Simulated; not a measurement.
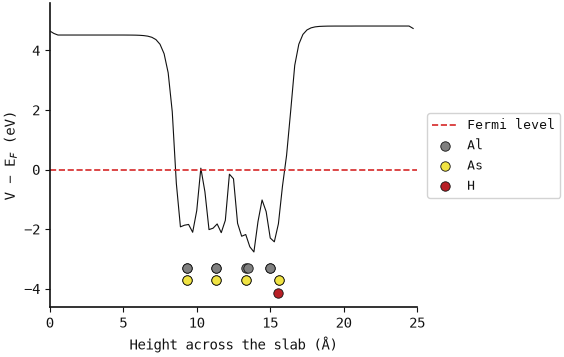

Plane-averaged electrostatic potential energy of an electron across the slab; circles at the bottom mark the heights of the atoms (positions after relaxation).

System: a (110) slab cut from AlAs (F-43m), of composition Al₈As₈H (not the bulk's), ended by AlAs planes, 17 atoms in the cell. Starting structure of the relaxation:

```cif
data_structure
_symmetry_space_group_name_H-M 'P 1'
_symmetry_Int_Tables_number 1
_cell_length_a 8.0104
_cell_length_b 5.6642
_cell_length_c 25.0078
_cell_angle_alpha 90.000
_cell_angle_beta 90.000
_cell_angle_gamma 90.000
_cell_volume 1134.66
loop_
_atom_site_label
_atom_site_type_symbol
_atom_site_fract_x
_atom_site_fract_y
_atom_site_fract_z
_atom_site_occupancy
Al1 Al 0.25000 0.50000 0.33989 1
Al2 Al 0.75000 0.50000 0.33989 1
As1 As 0.50000 0.25000 0.33989 1
As2 As 0.00000 0.25000 0.33989 1
Al3 Al 0.50000 0.00000 0.41997 1
Al4 Al 0.00000 0.00000 0.41997 1
As3 As 0.75000 0.75000 0.41997 1
As4 As 0.25000 0.75000 0.41997 1
Al5 Al 0.75000 0.50268 0.50402 1
Al6 Al 0.25000 0.50268 0.50402 1
As5 As 0.00000 0.25386 0.50053 1
As6 As 0.50000 0.25386 0.50053 1
Al7 Al 0.00000 0.92627 0.56198 1
Al8 Al 0.50000 0.92627 0.56198 1
As7 As 0.25000 0.71708 0.58971 1
As8 As 0.75000 0.71708 0.58971 1
H1 H 0.75000 0.18987 0.55052 1
```

DFT PBE+D3(BJ), scalar-relativistic, plane waves, PAW, spin-polarised, 4×5×1 k mesh, 420 eV cutoff, Gaussian smearing of 0.05 eV.

Question: What is the work function?

Answer: The work function is 4.82 eV at the right face and 4.52 eV at the left.

Question: How thick are slab and vacuum?

Answer: The outermost atoms are 6.3 Å apart, which leaves 18.7 Å of vacuum in a cell 25.0 Å high.

Question: Do the two faces differ, and what does that say about the slab's dipole?

Answer: The vacuum levels differ by 0.30 eV, so the slab carries a dipole along its normal.

Some starting moments didn't survive the run.

The PBE+D3(BJ) relaxation behind this (17 atoms in its input) took 8.7 min (wall time) on 4 threads of Intel Xeon 6975P-C (Granite Rapids), with a peak memory of 3.2 GiB. The command was `dft run input.yaml --threads 4 --pin off --max-ram 10240MiB --backend cpu --events-out ev --progress --plain --runs-dir out`. The host was shared with other jobs. The program was a development build.
